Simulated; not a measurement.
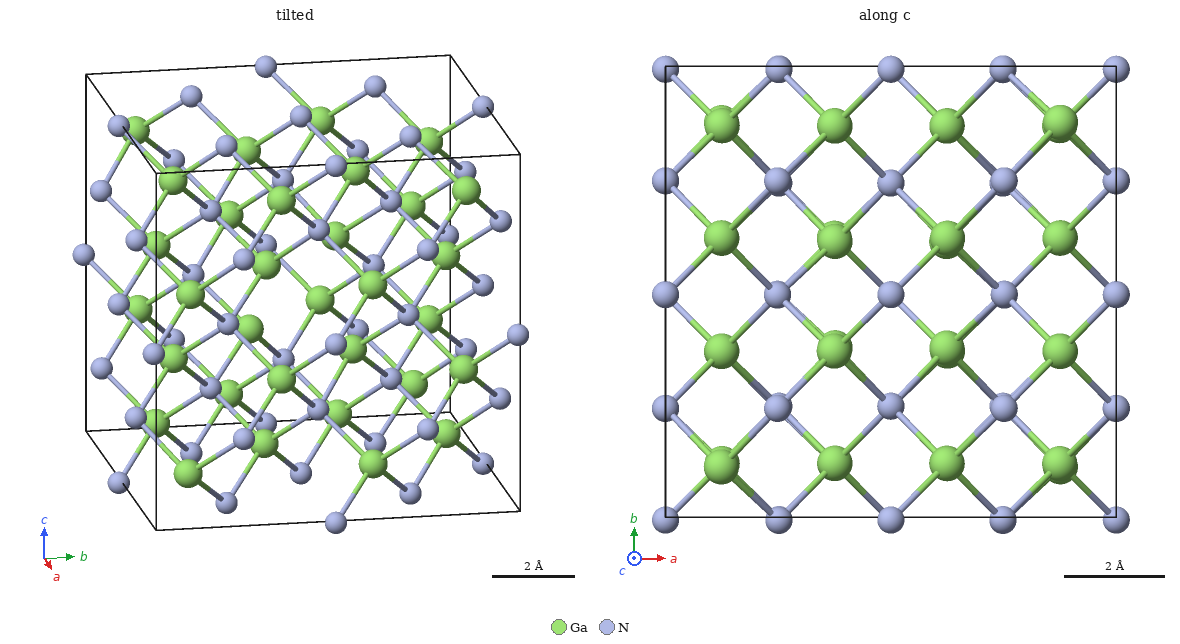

The figure gives a ball-and-stick picture of the atoms, viewed slightly off an axis and along the c axis. The outline marks the drawn cell (a repeat of the simulation cell).

Bonding distances used: Ga–N up to 2.48 Å (cut-off distances).

The composition is Ga₁₆N₁₅.

What does the coordination shell of N look like?

Each N has four Ga in a tetrahedral arrangement at about 2.0 Å.

Describe the connectivity.

The bonds build a three-dimensional framework.

Its origin is a structure listed in the Materials Project, repeated into a supercell with a point defect put in. The atoms were relaxed in a fixed cell with the program, DFT PBE, scalar-relativistic, plane waves, PAW.

The PBE relaxation behind this (31 atoms in its input) took 97 s of wall time on 4 threads of Arm Neoverse V1, with a peak memory of 1.6 GiB. The host was shared, and the program was a development build.
